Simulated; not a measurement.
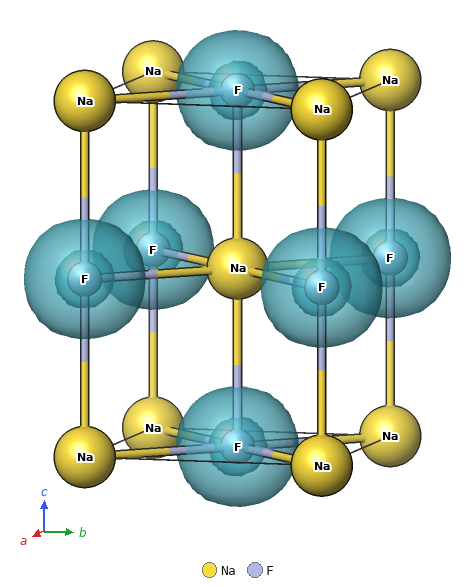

*NaF. Isosurface of the ELF at 0.75 (cyan), seen at an oblique angle. Core shells and regions of very low density are left out. Sticks mark near contacts.*

Space group I4/mmm; changed on purpose from its base cell (in-plane strain -0.02, out-of-plane length and atoms relaxed by PAW); computed pressure about 2 GPa in this cell.

All numbers below come from an electronic-structure code, DFT, r2SCAN, PAW with the program's default frozen-core files, scalar-relativistic; relaxation of cell and atoms.

In a PAW calculation such maps are meaningful between the atoms, not at the nuclei.

> What do the ELF domains correspond to?

The surface consists of two regions wrapped around F (the valence shell of each), counted in one cell of 4 atoms. Any copies at cell faces, edges or corners count once. Along the contacts the grid gives the following. Na–F (2.25 Å): the ELF is about 0.05 at the midpoint; a closed-shell, largely ionic contact. Na–F (2.32 Å): the ELF is about 0.05 at the midpoint; a largely ionic contact.

The r2SCAN relaxation behind this (2 atoms in its input) took 6.9 s on one thread of Intel Xeon Platinum 8488C (Sapphire Rapids), with a peak memory of 0.41 GiB. The host was shared with other jobs. The program was a development build.
